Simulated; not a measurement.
System: Ga₂O₃, space group R-3c (No. 167).

The given structure:
```
CELL_PARAMETERS angstrom
2.52872 1.45996 4.54104
-2.52872 1.45996 4.54104
0.00000 -2.91992 4.54104
ATOMIC_POSITIONS crystal
Ga 0.35587 0.35587 0.35587
Ga 0.14413 0.14413 0.14413
Ga 0.64413 0.64413 0.64413
Ga 0.85587 0.85587 0.85587
O 0.55317 0.94683 0.25000
O 0.25000 0.55317 0.94683
O 0.94683 0.25000 0.55317
O 0.44683 0.05317 0.75000
O 0.75000 0.44683 0.05317
O 0.05317 0.75000 0.44683
```

Displacement pattern for amplitude 1 (x, y, z for each atom, in the order of the cell):
```csv
atom,x,y,z
Ga1,0.00,0.00,-1.00
Ga2,0.00,0.00,-1.00
Ga3,0.00,0.00,1.00
Ga4,0.00,0.00,1.00
O5,0.00,-0.17,0.01
O6,0.15,0.09,0.01
O7,-0.15,0.09,0.01
O8,0.00,0.17,-0.01
O9,-0.15,-0.09,-0.01
O10,0.15,-0.09,-0.01
```

How it was computed, with an electronic-structure code: a normal mode of the cell frozen into a crystal at growing amplitude, by plane-wave density functional theory with PAW datasets, free energies less that of the undisturbed cell; scalar-relativistic. Level: PBE, no spin polarisation.

wave cutoff 420 eV; k mesh 6×6×6; occupations Gaussian; smearing width 0.05 eV; k shift (0, 0, 0) (mesh steps); start relaxed.

The points at mode amplitude −0.15, −0.05, 0.1 and 0.2 follow from computed ones by symmetry.

Predict the energy change and force along the mode against mode amplitude. The mode amplitude takes the values −0.200, −0.150, −0.100, −0.050, 0.000, 0.025, 0.050, 0.075, 0.100, 0.125, 0.150, 0.175, 0.200 Å.

The energy rises on both sides of the starting structure, which is therefore the lowest of these points. The energy change is 428.5 meV/cell at mode amplitude −0.200 Å and 428.5 meV/cell at 0.200 Å; the lowest computed point is at mode amplitude 0.000 Å (0.0 meV/cell), in a single well. The force along the mode falls from 4.36 eV/Å at mode amplitude −0.200 Å to −4.36 eV/Å at 0.200 Å, and changes sign near 0.000 Å. The harmonic force constant k (E = k x²/2 near the start) is 21.1 eV/Å².

| mode amplitude, largest move (Å) | energy change (meV/cell) | force along the mode (eV/Å) |
| --- | --- | --- |
| −0.200 | 428.5 | 4.36 |
| −0.150 | 239.2 | 3.22 |
| −0.100 | 105.7 | 2.12 |
| −0.050 | 26.3 | 1.06 |
| 0.000 | 0.0 | 0.00 |
| 0.025 | 6.6 | −0.53 |
| 0.050 | 26.3 | −1.06 |
| 0.075 | 59.4 | −1.59 |
| 0.100 | 105.7 | −2.12 |
| 0.125 | 165.6 | −2.67 |
| 0.150 | 239.2 | −3.22 |
| 0.175 | 326.8 | −3.78 |
| 0.200 | 428.5 | −4.36 |

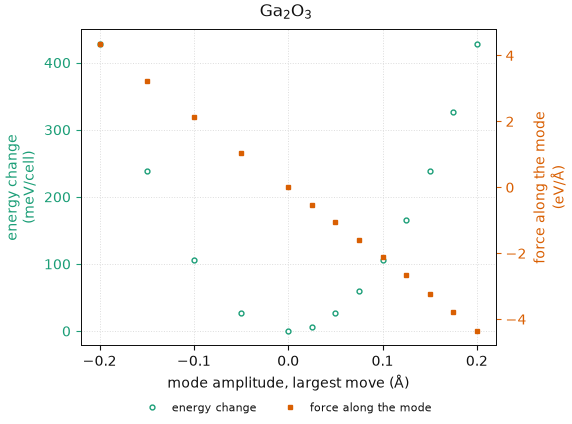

Time and hardware: 9 of the runs behind this (PBE single point; inputs of 10 atoms) took 6.6 to 9.1 s of wall time each (median 7.1 s), on 2 threads of Arm Neoverse V2 or Intel Xeon Platinum 8259CL (Skylake/Cascade Lake). Launch command: `dft run input.yaml --threads 2 --pin off --max-ram 5120MiB --backend cpu --events-out ev --progress --plain --runs-dir out`. The hosts were shared, so the times are rough. The program was a development build.
